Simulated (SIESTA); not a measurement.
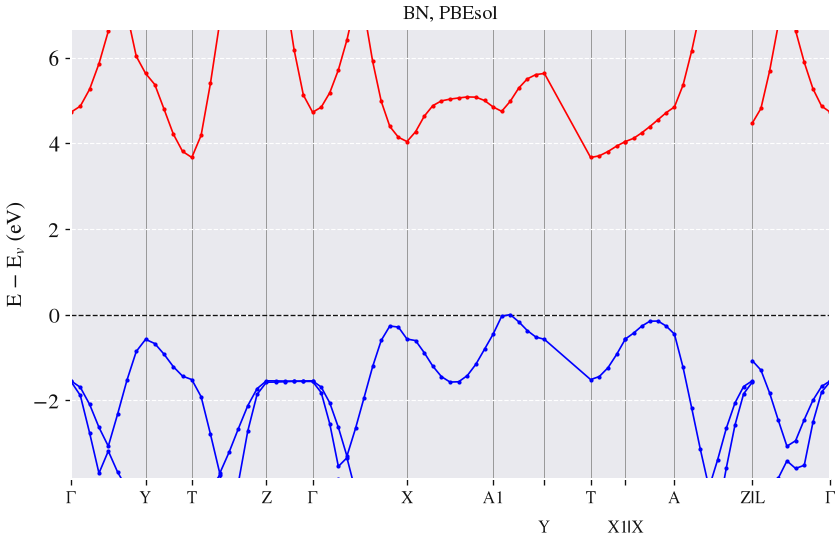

Write a caption that states what the plot shows.

Band structure of BN, space group Fmm2 (No. 42), 2 atoms in the primitive cell (a = 4.11 Å, b = 2.50 Å, c = 3.71 Å, α = 80.29°, β = 36.85°, γ = 62.86°). Method: PBEsol, PseudoDojo 0.4 standard (PBEsol files), DZP (energy shift 0.003 Ry) basis, no spin polarisation, no spin-orbit coupling, 13×13×13 k mesh, Fermi-Dirac smearing of 0.05 eV (SIESTA 5.4.2). Energies are counted from the top of the valence band.

The material is gapped. The gap along this path is 3.67 eV and indirect, from the valence-band top between A1 and Y to the conduction-band bottom at T; the smallest direct gap is 4.43 eV, between Γ and X. The direct gaps are 5.31 eV at A1, 4.61 eV at X and 6.27 eV at Γ.

The basis of atomic orbitals isn't converged, which shifts gaps and empty levels. LDA, GGA and most meta-GGA functionals understate gaps. The cell is at 5 GPa in this functional and basis. The usual form of BN is layered hexagonal. In reduced coordinates of the cell that was run, Y is (−0.5, −0.5, 0), T is (−1, −0.5, −0.5), Z is (−0.5, 0, −0.5), X is (0, −0.366, −0.366), A1 is (−0.5, −0.699, −0.199), X1 is (−1, −0.634, −0.634), A is (−0.5, −0.301, −0.801) and L is (−0.5, −0.5, −0.5).

Timing: the PBEsol band structure behind this (2 atoms in its input) took 1.9 min of wall time on one thread of Arm Neoverse V1. The command was `siesta BN.fdf > BN.out 2>&1`. The host was shared, so the time is rough.
